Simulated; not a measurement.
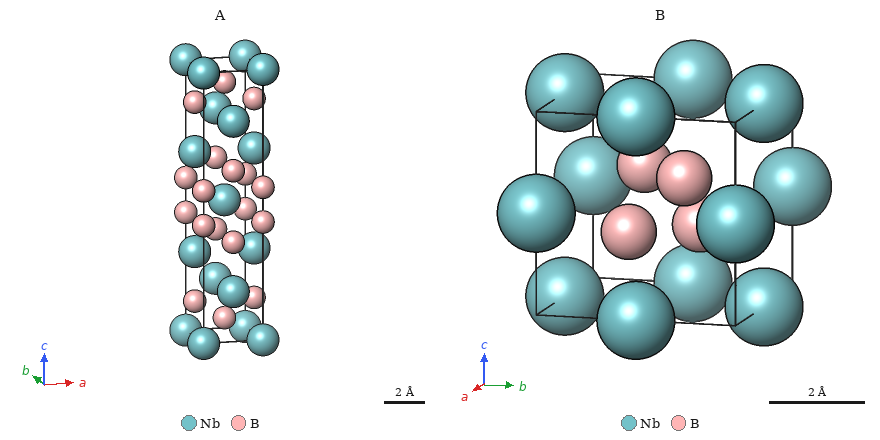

Two structures of Nb$_{3}$B$_{4}$, each relaxed to rest (conventional cells in solid outline, small ones repeated, not to one scale). Method: DFT PBE, scalar-relativistic, plane waves, PAW, without spin polarisation.

Which structures are these?

A: 14 atoms a cell on a body-centred orthorhombic lattice, Immm. B: 7 atoms a cell on a primitive cubic lattice, P-43m.

Compare their energies: which is lower?

A is lower, by 1159 meV/atom at this level of theory (energies at zero smearing). Volumes: A 10.5, B 12.2 Å³/atom.

One or both may be structure types tried for this composition rather than known phases.

Of two timed runs behind this (PBE cell relaxation), the shorter took 36 s of wall time and the longer 6.9 min, on one thread of AMD EPYC 7R13 (Zen 3), where recorded. Some shared hosts; development build.
